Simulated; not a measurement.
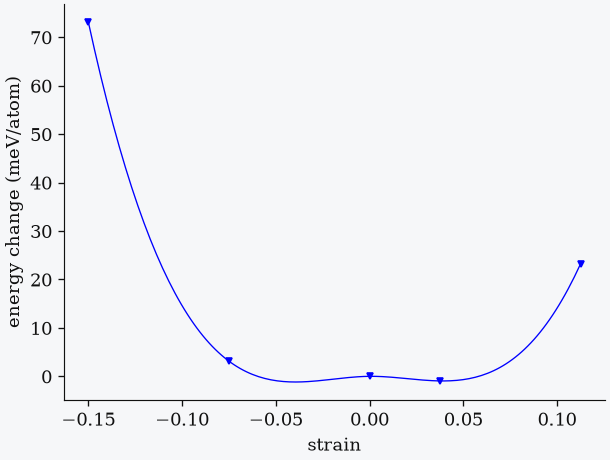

The figure shows the energy change against strain.

How it was computed, with an electronic-structure code: homogeneous strain of a crystal along one Voigt pattern with engineering shear, fractional coordinates fixed, by plane-wave density functional theory with PAW datasets, free energies less that of the undisturbed cell; scalar-relativistic. Level: r2SCAN, no spin polarisation.

For which of these solids was it computed?
A. BN, P6_3mc (No. 186), 6.0 Å³/atom, strain pattern [0, 0, 0, 0, 0, 1]
B. AlNi₃, Fm-3m (No. 225), 11.0 Å³/atom, strain pattern [1, -1, 0, 0, 0, 0]
C. Si₇Ge, P-43m (No. 215), 20.4 Å³/atom, strain pattern [0, 1, 0, 0, 0, 0]

B, AlNi₃: energy change from −0.95 meV/atom to 73.13 meV/atom. The others give: Si₇Ge, energy change from 0 meV/atom to 109 meV/atom; BN, energy change from 0.00 meV/atom to 3.11 meV/atom.

For AlNi₃, limits of the calculation: no spin polarisation, a magnetic state may lie lower.

For BN, limits of the calculation: reference crystal is not relaxed.

For Si₇Ge, limits of the calculation: gap closes along the scan on a mesh chosen for the insulator.

Time and hardware: 24 of the runs behind this (r2SCAN single point; inputs of 4 to 8 atoms) took 9.9 to 71 s of wall time each (median 15 s), on 1 to 2 threads of various AMD EPYC, Arm Neoverse and Intel Xeon processors. The hosts were shared, and the program was a development build.
